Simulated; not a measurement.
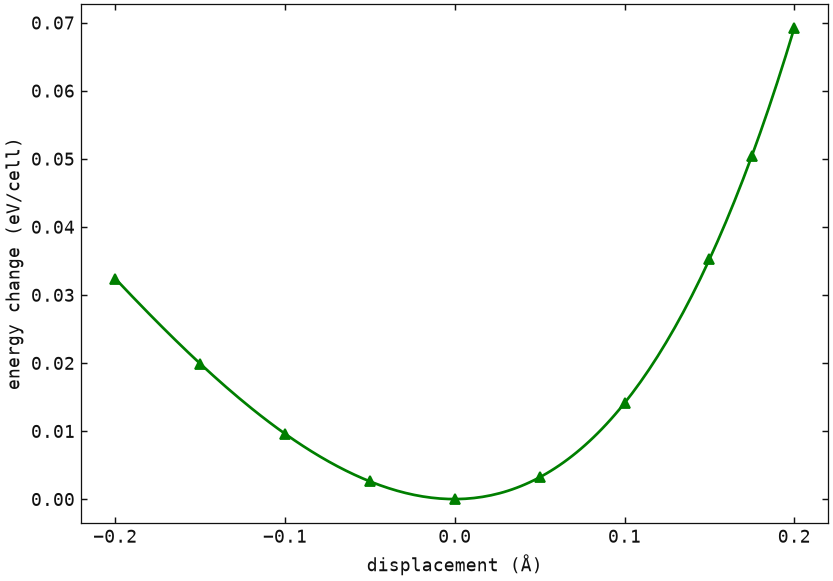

The figure shows the energy change against displacement.

How it was computed, with an electronic-structure code: all atoms of one element of a crystal moved along a line, all else fixed, by plane-wave density functional theory with PAW datasets, free energies less that of the undisturbed cell, pressure positive in compression; scalar-relativistic. Level: r2SCAN, no spin polarisation.

### For which of these solids was it computed?
A. LiF, Fm-3m (No. 225), 8.2 Å³/atom, moved element Li, direction [0.0, -0.70711, -0.70711]
B. CdAu, Pm-3m (No. 221), 18.6 Å³/atom, moved element Au, direction [0.0, 1.0, 0.0]
C. CuI, F-43m (No. 216), 27.9 Å³/atom, moved element I, direction [-0.57735, -0.57735, -0.57735]

C, CuI: energy change from 0.0000 eV/cell to 0.0692 eV/cell. The others give: LiF, energy change from 0.0000 eV/cell to 0.0082 eV/cell; CdAu, energy change from 0.0000 eV/cell to 0.4450 eV/cell.

For CdAu, limits of the calculation: reference crystal is not relaxed.

For CuI, limits of the calculation: reference crystal is not relaxed.

For LiF, limits of the calculation: reference crystal is not relaxed.

Time and hardware: 28 of the runs behind this (r2SCAN single point; inputs of 2 atoms) took 1.4 to 47 s of wall time each (median 12 s), on one thread of various AMD EPYC and Arm Neoverse processors. The hosts were shared with other jobs. The program was a development build.
